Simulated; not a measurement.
Input file:

```
crystal:
  lattice:
    - [-2.1585385619, 2.1585385619, 3.560298855]
    - [2.1585385619, -2.1585385619, 3.560298855]
    - [2.1585385619, 2.1585385619, -3.560298855]
  atoms:
    - { symbol: Ba, position: [0.0, 0.0, 0.0] }
    - { symbol: C, position: [0.412992, 0.412992, 0.0] }
    - { symbol: C, position: [0.587008, 0.587008, 0.0] }
hamiltonian:
  xc: pbe
  pseudopotentials: { kind: paw }
kpoints:
  mp_grid: { grid: [9, 9, 9] }
scf:
  occupations: { method: fermi_dirac, width: 0.05 }
output:
  forces: true
  stress: true
  eigenvalues: true
  write_density: true
  write_potential: true
  elf: true
  volumetric_format: npy
```

Launched as:

```sh
dft run input.yaml --threads 2 --pin off --max-ram 5120MiB --backend cpu --events-out ev --progress --plain --runs-dir out
```

Below, planes, directions and counts refer to the conventional cell (a = 4.32 Å, b = 4.32 Å, c = 7.12 Å, α = 90.00°, β = 90.00°, γ = 90.00°).

Space group I4/mmm; a cell that goes back to a database of computed crystals (as listed there, or changed since), not necessarily the ambient phase; not relaxed (largest force 1.7 eV/Å); computed pressure about 4 GPa in this cell.

The calculation used Kohn-Sham DFT of a periodic cell, PBE, built-in PAW.

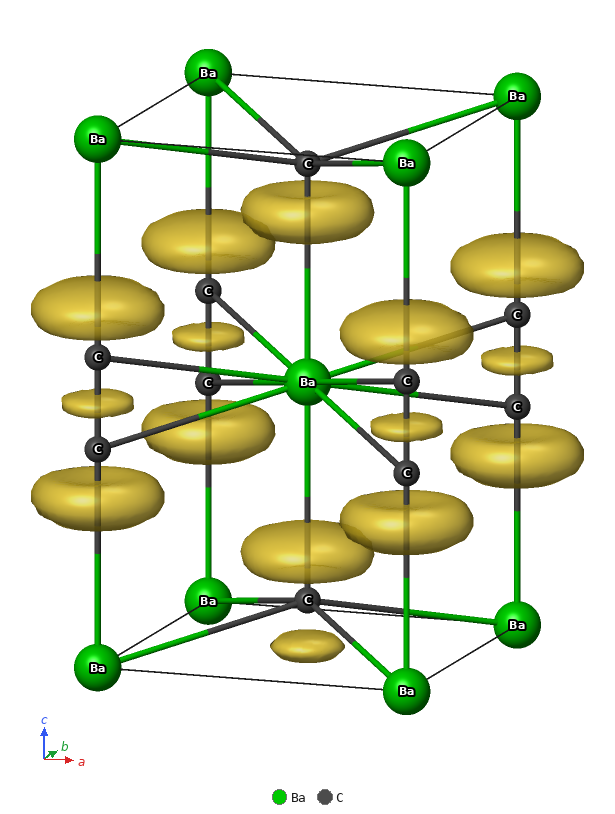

BaC₂. Isosurface of the electron localisation function at 0.85 (yellow), seen slightly off an axis. Only the valence region is drawn (cores and ρ < 0.01 e/Å³ removed). Sticks mark near contacts.

In a PAW calculation such maps are meaningful between the atoms, not at the nuclei.

Question: What do the ELF domains correspond to?

Answer: At this value the surface marks out two regions between bonded C–C atoms (shared pairs) and four lobes of the valence shell of C pointing towards Ba, counted in one cell of 6 atoms. Any copies at cell faces, edges or corners count once.

Values along some short contacts:
C–C (1.24 Å): the ELF peaks at about 0.90 between the atoms. Ba–C (2.94 Å): the ELF is about 0.15 at the midpoint (no shared electron pair shows on this line).

Question: Metal or insulator at this level of theory?

Answer: It is gapped, with a Kohn–Sham gap of 1.6 eV at the computed k-points, an upper bound to the gap of this method.

Timing: the PBE single point behind this (3 atoms in its input) took 11 s (wall time) on 2 threads of AMD EPYC (Zen 3), with a peak memory of 0.39 GiB. The host was shared, and the program was a development build.
